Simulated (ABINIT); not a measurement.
Run report: TiSe, optical-spectrum calculation (part 1 of 2)

The run: optical-spectrum calculation of TiSe (P6₃/mmc, 4 atoms in the cell). Method and program: Kohn-Sham DFT of a periodic cell, LDA, PseudoDojo NC SR LDA v0.4.1 standard, no spin polarisation (ABINIT 10.8.3).

The structure derives from an entry of the Crystallography Open Database.

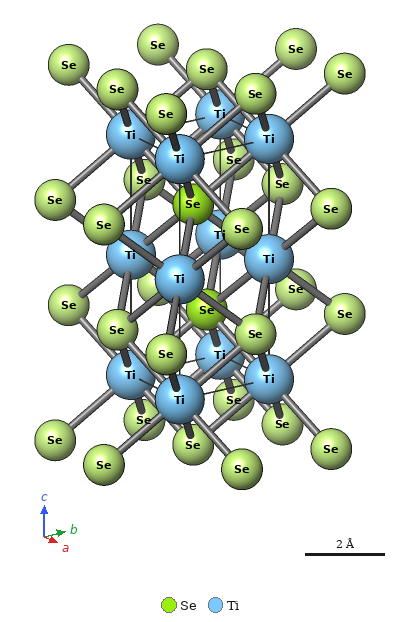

*The input geometry (ball-and-stick view of the cell of the calculation, seen slightly off an axis; neighbours outside the cell are drawn fainter). An atom can appear more than once, as a periodic image.*

Near neighbours in the periodic cell (some may lie outside the picture): Se has 6 Ti at 2.58 Å; Ti has 6 Se at 2.58 Å.

Key numbers:

| quantity | value |
| --- | --- |
| outcome | converged |
| space group (tolerance 0.01 Å) | P6₃/mmc (194) |
| electrons treated | 56 |
| free energy | −9829.5454 eV |
| Fermi energy | 9.696 eV |
| pressure | −4.23 GPa |
| largest force (length of the vector) | under 0.001 eV/Å |
| hardware | 4 threads of Arm Neoverse V2, 24 GiB of memory available, shared host |
| wall time | 5.2 min (CPU time 20 min) |
| peak memory | 2.9 GiB |

Remarks:

Further notes kept with the run: Slow version without MPI-IO support. Processors send data to master. Points of doubt noted for this run: no intraband term.

The input:
```
ndtset 3

pp_dirpath "./"
pseudos "Se.upf, Ti.upf"

acell 3.559 3.559 6.22 Angstrom
rprim
     1.0000000000     0.0000000000     0.0000000000
    -0.5000000000     0.8660254038     0.0000000000
     0.0000000000     0.0000000000     1.0000000000
ntypat 2
znucl 34 22
natom 4
typat 1 1 2 2
xred
            2/3            1/3            3/4
            1/3            2/3            1/4
            0.0            0.0            1/2
            0.0            0.0            0.0

ecut 40.0

ngkpt 10 10 6
nshiftk 1
shiftk 0.0 0.0 0.5
istwfk *1

ixc 7

occopt 3
tsmear 0.05 eV

nstep 80

iomode 3
prteig 0
prtebands 0

nband1 34
tolvrs1 1.0e-12
prtden1 1
prtwf1 0
kptopt1 1

iscf2 -3
getden2 1
nband2 38
nbdbuf2 4
tolwfr2 1.0e-12
nstep2 120
prtden2 0
kptopt2 1

optdriver3 8
wfk_task3 "wfk_optics_fullbz"
getwfk3 2
nband3 34
kptopt3 1
prtevk3 1
inclvkb3 2
```

File optic.abi:
```
&FILES
 ddkfile_1 = 'runo_DS3_1_EVK.nc',
 ddkfile_2 = 'runo_DS3_2_EVK.nc',
 ddkfile_3 = 'runo_DS3_3_EVK.nc',
 wfkfile = 'runo_DS3_WFK.nc'
/
&PARAMETERS
 broadening = 0.007350,
 domega = 0.002,
 maxomega = 0.8,
 scissor = 0.000000,
 tolerance = 0.002
/
&COMPUTATIONS
 num_lin_comp = 2,
 lin_comp = 11,33,
 num_nonlin_comp = 0
/
```

Launched with:
```bash
mpirun --bind-to none -np 4 abinit run.abi > log 2>&1
optic optic.abi > optic.log 2>&1
```

Output:
```
.Version 10.8.3 of ABINIT
 DATASET    1 : space group P6_3/m m c (#194); Bravais hP (primitive hexag.)
================================================================================
 Values of the parameters that define the memory need for DATASET  1.
     intxc =       0    ionmov =       0      iscf =       7    lmnmax =       6
     lnmax =       6     mgfft =      72  mpssoang =       3    mqgrid =    3347
     natom =       4  nloc_mem =       1    nspden =       1   nspinor =       1
    nsppol =       1      nsym =      24    n1xccc =    2501    ntypat =       2
    occopt =       3   xclevel =       1
       mpw =        5604          nfft =      115200          nkpt =          42
================================================================================
================================================================================

 DATASET    2 : space group P6_3/m m c (#194); Bravais hP (primitive hexag.)
================================================================================
 Values of the parameters that define the memory need for DATASET  2.
     intxc =       0    ionmov =       0      iscf =      -3    lmnmax =       6
     lnmax =       6     mgfft =      72  mpssoang =       3    mqgrid =    3347
     natom =       4  nloc_mem =       1    nspden =       1   nspinor =       1
    nsppol =       1      nsym =      24    n1xccc =    2501    ntypat =       2
    occopt =       3   xclevel =       1
       mpw =        5604          nfft =      115200          nkpt =          42
================================================================================
================================================================================

 DATASET    3 : space group P6_3/m m c (#194); Bravais hP (primitive hexag.)
================================================================================
 Values of the parameters that define the memory need for DATASET  3.
     intxc =       0    ionmov =       0      iscf =       7    lmnmax =       6
     lnmax =       6     mgfft =      72  mpssoang =       3    mqgrid =    3347
     natom =       4  nloc_mem =       1    nspden =       1   nspinor =       1
    nsppol =       1      nsym =      24    n1xccc =    2501    ntypat =       2
    occopt =       3   xclevel =       1
       mpw =        5604          nfft =      115200          nkpt =          42
================================================================================
================================================================================

--------------------------------------------------------------------------------
------------- Echo of variables that govern the present computation ------------
--------------------------------------------------------------------------------
 -outvars: echo values of preprocessed input variables --------
            acell      6.7255352821E+00  6.7255352821E+00  1.1754096503E+01 Bohr
              amu      7.89600000E+01  4.78800000E+01
             ecut      4.00000000E+01 Hartree
           getden1          0
           getden2          1
           getden3          0
           getwfk1          0
           getwfk2          0
           getwfk3          2
             iscf1          7
             iscf2         -3
             iscf3          7
              ixc           7
           jdtset        1    2    3
         kptrlatt       10    0    0      0   10    0      0    0    6
          kptrlen      6.72553528E+01
            natom           4
            nband1         34
            nband2         38
            nband3         34
           nbdbuf1          0
           nbdbuf2          4
           nbdbuf3          0
           ndtset           3
            ngfft          40      40      72
             nkpt          42
            nstep1         80
            nstep2        120
            nstep3         80
             nsym          24
           ntypat           2
           occopt           3
        optdriver1          0
        optdriver2          0
        optdriver3          8
           prtden1          1
           prtden2          0
           prtden3          1
        prtebands           0
           prteig           0
           prtevk1          0
           prtevk2          0
           prtevk3          1
            prtwf1          0
            prtwf2          1
            prtwf3          1
            rprim      1.0000000000E+00  0.0000000000E+00  0.0000000000E+00
                      -5.0000000000E-01  8.6602540380E-01  0.0000000000E+00
                       0.0000000000E+00  0.0000000000E+00  1.0000000000E+00
           shiftk      0.00000000E+00  0.00000000E+00  5.00000000E-01
          spgroup         194
           tolvrs1     1.00000000E-12
           tolvrs2     0.00000000E+00
           tolvrs3     0.00000000E+00
           tolwfr1     0.00000000E+00
           tolwfr2     1.00000000E-12
           tolwfr3     0.00000000E+00
           tsmear      1.83746611E-03 Hartree
            typat      1  1  2  2
         wfk_task1          0
         wfk_task2          0
         wfk_task3          7
           xangst      1.7795000000E+00  1.0273948040E+00  4.6650000000E+00
                      -1.0675099011E-16  2.0547896081E+00  1.5550000000E+00
                       0.0000000000E+00  0.0000000000E+00  3.1100000000E+00
                       0.0000000000E+00  0.0000000000E+00  0.0000000000E+00
            xcart      3.3627676411E+00  1.9414948028E+00  8.8155723774E+00
                      -2.0173013497E-16  3.8829896056E+00  2.9385241258E+00
                       0.0000000000E+00  0.0000000000E+00  5.8770482516E+00
                       0.0000000000E+00  0.0000000000E+00  0.0000000000E+00
             xred      6.6666666667E-01  3.3333333333E-01  7.5000000000E-01
                       3.3333333333E-01  6.6666666667E-01  2.5000000000E-01
                       0.0000000000E+00  0.0000000000E+00  5.0000000000E-01
                       0.0000000000E+00  0.0000000000E+00  0.0000000000E+00
            znucl       34.00000   22.00000

================================================================================

 chkinp: Checking input parameters for consistency, jdtset=   1.

 chkinp: Checking input parameters for consistency, jdtset=   2.

 chkinp: Checking input parameters for consistency, jdtset=   3.

================================================================================
== DATASET  1 ==================================================================

--- !DatasetInfo
iteration_state: {dtset: 1, }
dimensions: {natom: 4, nkpt: 42, mband: 34, nsppol: 1, nspinor: 1, nspden: 1, mpw: 5604, }
cutoff_energies: {ecut:  40.0, pawecutdg:  -1.0, }
electrons: {nelect:   5.60000000E+01, charge:   0.00000000E+00, occopt:   3.00000000E+00, tsmear:   1.83746611E-03, }
meta: {optdriver: 0, ionmov: 0, optcell: 0, iscf: 7, paral_kgb: 0, }
...

 Exchange-correlation functional for the present dataset will be:
  LDA: Perdew-Wang 92 LSD fit to Ceperley-Alder data - ixc=7
  J.P.Perdew and Y.Wang, PRB 45, 13244 (1992)

 Real(R)+Recip(G) space primitive vectors, cartesian coordinates (Bohr,Bohr^-1):
 R(1)=  6.7255353  0.0000000  0.0000000  G(1)=  0.1486870  0.0858445  0.0000000
 R(2)= -3.3627676  5.8244844  0.0000000  G(2)=  0.0000000  0.1716890  0.0000000
 R(3)=  0.0000000  0.0000000 11.7540965  G(3)=  0.0000000  0.0000000  0.0850767
 Unit cell volume ucvol=  4.6044058E+02 bohr^3
 Angles (23,13,12)=  9.00000000E+01  9.00000000E+01  1.20000000E+02 degrees

 getcut: wavevector=  0.0000  0.0000  0.0000  ngfft=  40  40  72
         ecut(hartree)=     40.000   => boxcut(ratio)=   2.08900

--- Pseudopotential description ------------------------------------------------
- pspini: atom type   1  psp file is ./Se.upf
  34.00000  16.00000  180309                  znucl, zion, pspdat
12 -1012 2 -1 1198                            pspcod,pspxc,lmax,lloc,mmax
     nproj     2     2     2

- pspini: atom type   2  psp file is ./Ti.upf
  22.00000  12.00000  180309                  znucl, zion, pspdat
12 -1012 2 -1 1568                            pspcod,pspxc,lmax,lloc,mmax
     nproj     2     2     2

   4.84071916E+03                                ecore*ucvol(ha*bohr**3)
--------------------------------------------------------------------------------

================================================================================

--- !BeginCycle
iteration_state: {dtset: 1, }
solver: {iscf: 7, nstep: 80, nline: 4, wfoptalg: 0, }
tolerances: {tolvrs: 1.00E-12, }
...

     iter   Etot(hartree)      deltaE(h)  residm     vres2
 ETOT  1  -360.30178600354    -3.603E+02 1.467E+00 2.831E+02
 ETOT  2  -360.87726102040    -5.755E-01 9.834E-02 1.880E+03
 ETOT  3  -361.20482751494    -3.276E-01 2.292E-02 1.203E+02
 ETOT  4  -361.22744730433    -2.262E-02 1.820E-02 4.509E+00
 ETOT  5  -361.22879281183    -1.346E-03 1.473E-02 1.537E-01
 ETOT  6  -361.22901970037    -2.269E-04 7.634E-03 4.022E-03
 ETOT  7  -361.22908938448    -6.968E-05 8.587E-03 4.862E-03
 ETOT  8  -361.22911526789    -2.588E-05 5.674E-03 1.005E-03
 ETOT  9  -361.22912495628    -9.688E-06 3.343E-03 2.861E-05
 ETOT 10  -361.22912852148    -3.565E-06 2.463E-03 5.735E-05
 ETOT 11  -361.22912991923    -1.398E-06 2.118E-03 1.236E-06
 ETOT 12  -361.22913044989    -5.307E-07 2.099E-03 7.923E-06
 ETOT 13  -361.22913066273    -2.128E-07 1.813E-03 1.164E-06
 ETOT 14  -361.22913074606    -8.332E-08 1.750E-03 1.516E-06
 ETOT 15  -361.22913078028    -3.422E-08 1.450E-03 5.809E-08
 ETOT 16  -361.22913079405    -1.376E-08 1.330E-03 5.811E-08
 ETOT 17  -361.22913079965    -5.606E-09 1.062E-03 1.352E-07
 ETOT 18  -361.22913080201    -2.357E-09 9.194E-04 6.182E-08
 ETOT 19  -361.22913080296    -9.549E-10 7.176E-04 8.660E-08
 ETOT 20  -361.22913080339    -4.221E-10 6.320E-04 6.945E-08
 ETOT 21  -361.22913080357    -1.863E-10 4.992E-04 1.136E-08
 ETOT 22  -361.22913080362    -5.008E-11 4.987E-04 1.048E-07
 ETOT 23  -361.22913080361     1.046E-11 4.322E-04 2.433E-07
 ETOT 24  -361.22913080361    -3.581E-12 4.283E-04 2.447E-07
 ETOT 25  -361.22913080363    -1.353E-11 3.163E-04 2.189E-07
 ETOT 26  -361.22913080368    -5.451E-11 4.037E-04 3.414E-08
 ETOT 27  -361.22913080369    -5.798E-12 2.611E-04 3.802E-10
 ETOT 28  -361.22913080369     1.478E-12 3.704E-04 3.191E-10
 ETOT 29  -361.22913080370    -8.185E-12 2.370E-04 1.850E-11
 ETOT 30  -361.22913080370    -3.467E-12 3.311E-04 5.511E-12
 ETOT 31  -361.22913080370     5.684E-14 2.097E-04 2.849E-12
 ETOT 32  -361.22913080370    -5.855E-12 2.889E-04 5.002E-14

 At SCF step   32       vres2   =  5.00E-14 < tolvrs=  1.00E-12 =>converged.

 Cartesian components of stress tensor (hartree/bohr^3)
  sigma(1 1)=  2.40152449E-04  sigma(3 2)=  0.00000000E+00
  sigma(2 2)=  2.40152448E-04  sigma(3 1)=  0.00000000E+00
  sigma(3 3)= -4.94804505E-05  sigma(2 1)=  0.00000000E+00
```
